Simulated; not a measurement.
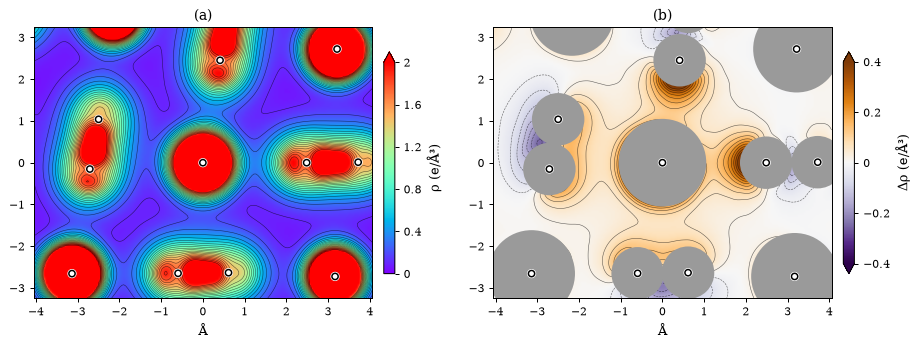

A point defect in CaC2, in a 48-site supercell (relaxed): (a) valence pseudo-density and (b) its difference from the perfect crystal, on a plane through the defect site (centre) and two of its neighbours; periodic copies of the defect may show near the edges. Circles mark nuclei; grey discs cover the cores in (b).

Host space group C2/c; k mesh 2×2×1, Gaussian smearing of 0.05 eV; spin-polarised. The host cell comes from a database of computed structures, not from a measurement. Periodic copies of the defect are only 8.3 Å apart, so its states may overlap. The defect started at one place with small seeded moments; other sites and spin states weren't tried.

Method: DFT PBE, scalar-relativistic, plane waves, PAW.

Q: Which defect is it: Y on a calcium site, a calcium vacancy or interstitial H?

A: Y on a calcium site: the site holds an atom whose density differs from that of its host twins. Counted by group (filled d shells left out), the cell holds 1 valence electron more than the perfect one, and no moment. The electron count is odd, yet no moment remains: both spins share partly filled bands (by smearing, or filled at some k-points only), which isn't shown to be the ground state.

Cost: 3 timed runs behind this (inputs of 48 atoms) took 3.1 s to 2.2 min of wall time each, on 4 threads of Intel Xeon 6975P-C (Granite Rapids). Launch command: `dft run input.yaml --threads 4 --pin off --max-ram 10240MiB --backend cpu --events-out ev --progress --plain --runs-dir out`. The machines were shared, and the program was a development build.
